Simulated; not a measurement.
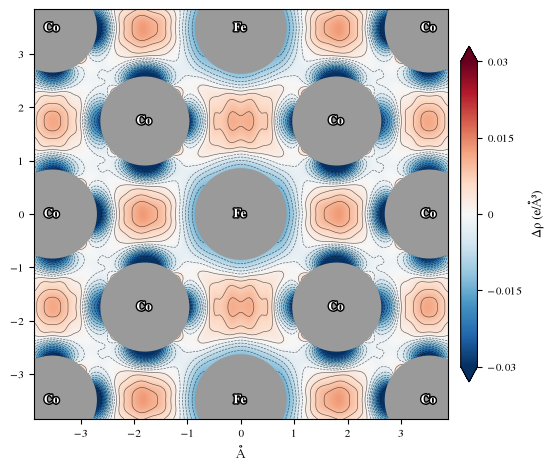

FeCo₃: difference of two self-consistent densities at the same geometry, ρ(r2SCAN) − ρ(PBE), on the (110) plane of the conventional cell. Grey discs cover the cores, where the PAW densities can't be compared. Cores are masked to 0.9 Å (Fe) and 0.8 Å (Co).

Space group P4/mmm; spin-polarised. r2SCAN tends to overestimate the moments of metals. The cell comes from a database of computed structures, not from a measurement.

Both runs: unnamed code, scalar-relativistic, plane waves and PAW, same cutoff, k-points and PAW files (made with PBE).

### What differs between the two levels of theory?

Against PBE, and outside the masked cores, the largest gain lies at the edge of the masked core of Co, and the largest loss lies at the edge of the masked core of Co.
Bader charges are Fe +0.14 and Co −0.07 to 0.00 e with PBE and Fe +0.19 and Co −0.09 to −0.01 e with r2SCAN. Among metals such charges hang on how the charge between the atoms is shared out.
At this volume the pressure is 7 GPa with PBE and 7 GPa with r2SCAN.
The integrated |spin density| goes from 7.8 to 9.1 μB in the cell of the calculation, and part of the map comes from this change.

Cost: of two timed runs behind this (inputs of 4 atoms), the shorter took 55 s of wall time and the longer 67 s, on 2 threads of Intel Xeon Platinum 8488C (Sapphire Rapids). Launch command: `dft run input.yaml --threads 2 --pin off --max-ram 4096MiB --backend cpu --events-out ev --progress --plain --runs-dir out`. The hosts were shared with other jobs. The program was a development build.
